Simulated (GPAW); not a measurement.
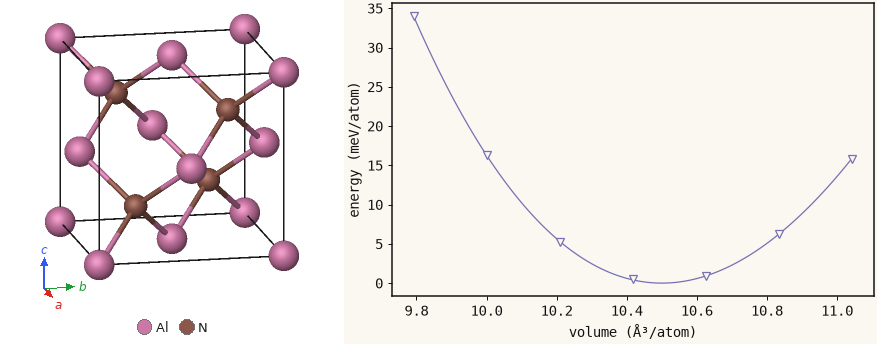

Plotted: energy against volume for AlN, space group F-43m (No. 216). The conventional cell is drawn beside the plot.

Structure:
```yaml
crystal:
  lattice:
    - [0.00000, 2.18399, 2.18399]
    - [2.18399, 0.00000, 2.18399]
    - [2.18399, 2.18399, 0.00000]
  atoms:
    - { symbol: Al, position: [0.00000, 0.00000, 0.00000] }
    - { symbol: N, position: [0.25000, 0.25000, 0.25000] }
```

Computed with GPAW 26.7.0: PAW DFT in plane waves, on a grid or in atomic orbitals, no spin polarisation; energies at scaled volumes of the given cell, shape and fractions fixed, counted from the fit's minimum, third-order Birch-Murnaghan fit. Level: PBE with D4.

k mesh 10×10×10; occupations Fermi–Dirac; smearing width 0.05 eV; potentials GPAW PAW data sets (gpaw data 1.2.1); wave cutoff 800 eV; program settings basis pw.

This calculation gives: equilibrium volume 10.50 Å³/atom and bulk modulus 200 GPa.

Now the level changes from PBE with D4 to rSCAN with D4 with rSCAN with D4. How do these quantities change?

The equilibrium volume falls from 10.50 to 10.34 Å³/atom (−1.5 %) and the bulk modulus rises from 200 to 217 GPa (+8.5 %).

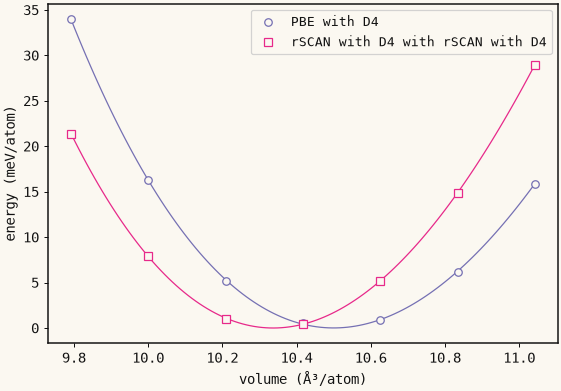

The two results together.

For rSCAN with D4 with rSCAN with D4, limits of the calculation: the fit and the printed pressures may not fully agree, or the minimum may lie near the end of the range.

V0 and the bulk modulus come from third-order Birch–Murnaghan fits.

Wall-clock times with 2 atoms in the input: PBE+D4 equation of state, 84 s; rSCAN+D4 equation of state, 3.5 min. They ran on one thread of AMD EPYC 7B13 (Zen 3). This isn't a like-for-like benchmark. The hosts were shared with other jobs, which can slow a run.
